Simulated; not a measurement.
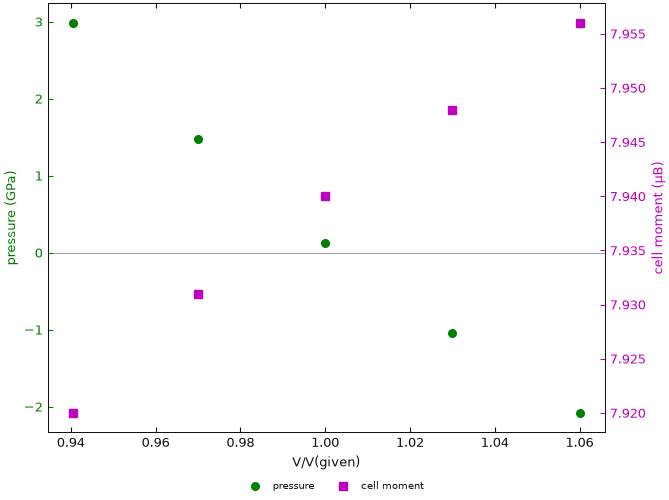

Caption: Pressure and cell moment against V/V(given) for GdMg, space group Pm-3m (No. 221).

V(given) is 28.10 Å³/atom.

The pressure falls from 2.984 GPa at V/V(given) 0.941 to −2.080 GPa at 1.060, and changes sign near 1.003. The cell moment rises from 7.920 μB at V/V(given) 0.941 to 7.956 μB at 1.060. The volume at zero pressure from a fit of the pressures is 28.2 Å³/atom. The bulk modulus from that fit is 41.6 GPa.

Calculation: periodic Kohn-Sham DFT of a crystal at fixed atoms, scaled to the stated factor times the given cell; pressure positive in compression. Level: r2SCAN, collinear spin. The state reached is ferromagnetic.

method frozen-core PAW; relativity scalar; k mesh 11×11×11; occupations Fermi–Dirac; smearing width 0.05 eV; wave cutoff 500 eV; PAW set soft_2.

Cell as given: a = 3.831 Å, b = 3.831 Å, c = 3.831 Å, α = 90.00°, β = 90.00°, γ = 90.00°; 2 atoms.

Keep in mind: PAW files made with PBE; no spin-orbit coupling on heavy atoms; open f shell, the state may not be the lowest.

Cost: 5 timed runs behind this (inputs of 2 atoms) took 15 to 25 s of wall time each (median 16 s), on one thread (processor not recorded). The program was a development build.
